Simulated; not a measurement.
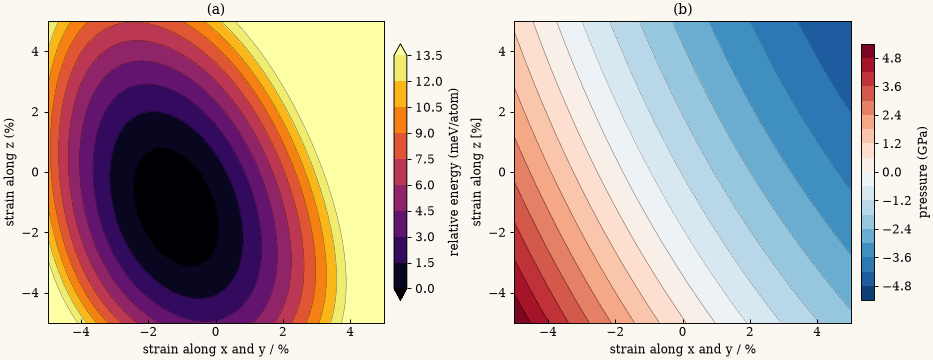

KMgH₃ (Pm-3m, No. 221; 5 atoms in the cell). 
- The cell is strained homogeneously, by one strain along x and y and another along z, with fractional coordinates fixed (x, y and z along the cube axes).
- Coordinates scanned: (1) strain along x and y; (2) strain along z.
- Grid: 5 × 5 points.
- Energies are in meV/atom, from the lowest grid point.
- The reference cell is the one listed in the database, not relaxed at this level.
- The calculation used an electronic-structure code, DFT PBEsol, scalar-relativistic, plane waves, PAW. Settings: cutoff 420 eV, k-mesh 8×8×8, gaussian smearing 0.05 eV, no spin polarisation.

Panel (a) is the energy and panel (b) the computed pressure on the same grid.

Drawn: filled contours, one colour for all values above the top of the scale. Between grid points the surface is interpolated.

How does the pressure vary over the map, and what is it at the lowest grid point?

It runs from −4.8 GPa at strain along x and y = 5.0 %, strain along z = 5.0 % to 5.3 GPa at strain along x and y = −5.0 %, strain along z = −5.0 %. At the lowest grid point, strain along x and y = 0.0 %, strain along z = −2.5 %, it is −0.4 GPa.
